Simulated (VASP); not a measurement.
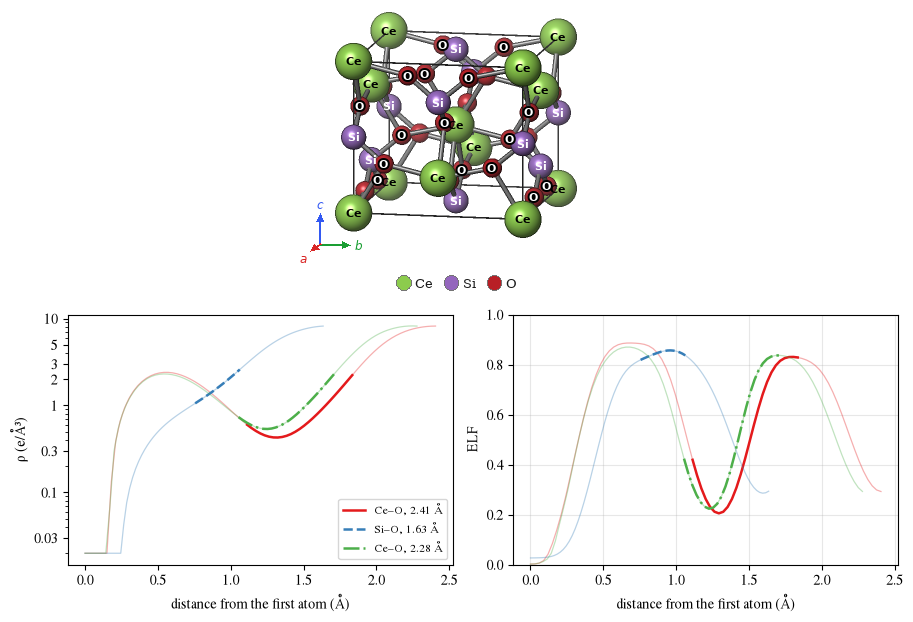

CeSiO$_{4}$. Valence pseudo-density and electron localisation function along straight lines between neighbouring atoms. Thin, pale parts lie inside the atomic spheres. The structure is drawn too.

Space group I4₁/amd; computed pressure about 7 GPa in this cell.

The calculation used Kohn-Sham DFT of a periodic cell, PBE, VASP PAW PBE potentials, recommended (VASP).

In a PAW calculation such maps are meaningful between the atoms, not at the nuclei.

Question: Compare the contacts.

Answer: Ce–O (2.41 Å): ρ is about 0.48 e/Å³ halfway, with its minimum of 0.43 e/Å³ about 1.3 Å from Ce; the ELF is about 0.25 at the midpoint: no shared electron pair shows on this line.
Si–O (1.63 Å): the density is about 1.2 e/Å³ at the midpoint; the ELF peaks at about 0.85 between the atoms (a shared but strongly polarised pair).
Ce–O (2.28 Å): ρ is about 0.6 e/Å³ halfway, with its minimum of 0.54 e/Å³ about 1.3 Å from Ce; the ELF is about 0.30 at the midpoint: no localised pair shows between them.

Cost: the PBE single point behind this (12 atoms in its input) took 11 min (wall time) on one MPI rank of AMD EPYC 9R45 (Zen 5). Launch command: `mpirun -np 1 vasp_std > vasp.out`. The host was shared with other jobs.
